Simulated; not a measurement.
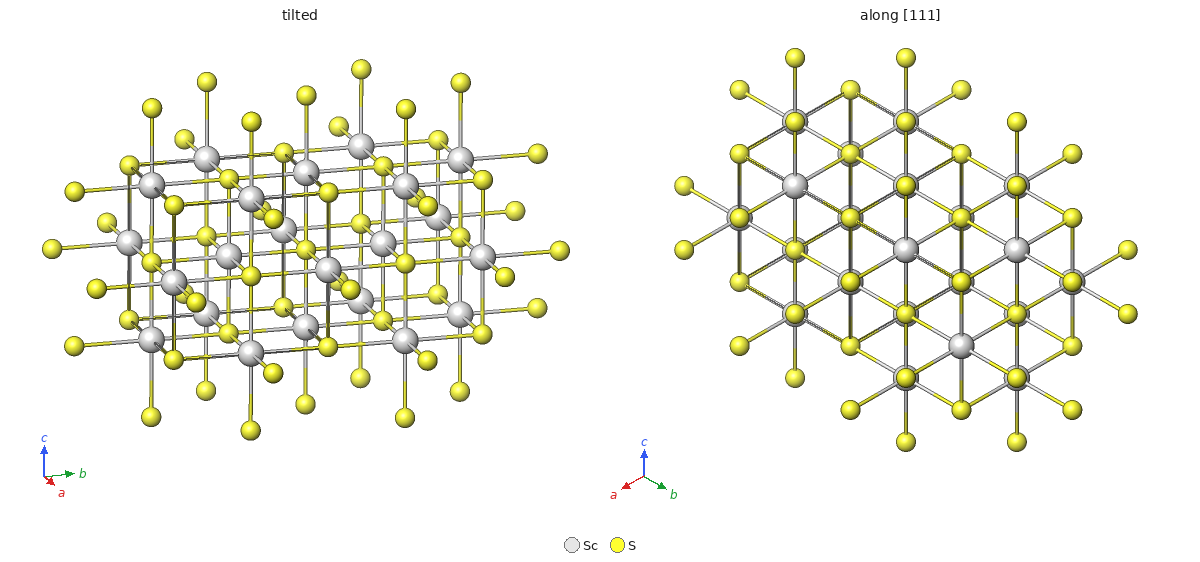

We look at a ball-and-stick model of the crystal slightly off an axis and along [111]. The solid box is one drawn cell (a repeat of the simulation cell), and 1×2×1 cells are shown. Some atoms of the next cells are drawn as well. Cell: a = 5.166 Å, b = 5.166 Å, c = 5.166 Å, α = 89.43°, β = 89.43°, γ = 89.43°.

- Chemical formula ScS.
- Strictly the space group is R-3m (No. 166, within 0.01 Å). It is a distorted form of a face-centred cubic structure, space group Fm-3m (No. 225) within 0.25 Å: rock salt (NaCl type).
- Cell content 4 Sc, 4 S; Z = 4.
- The coordination shell of Sc holds six S in an octahedral arrangement at about 2.6 Å. Each S is bonded to six Sc in an octahedral arrangement at about 2.6 Å.
- The bonds build a three-dimensional framework.

The model was built from a structure as deposited in the Crystallography Open Database. The cell was then strained or its atoms displaced on purpose. It was the input of a calculation with the program.

At this level of theory the cell isn't at rest (stretched, at -4 GPa), so its distances can differ from those at equilibrium, the more so the softer the solid.

Time and hardware: the run behind this (2 atoms in its input) needed 9.5 s on one thread of Intel Xeon Platinum 8488C (Sapphire Rapids), with a peak memory of 0.5 GiB. The command was `dft run input.yaml --threads 1 --pin off --max-ram 3072MiB --backend cpu --events-out ev --progress --plain --runs-dir out`. The host was shared, and the program was a development build.
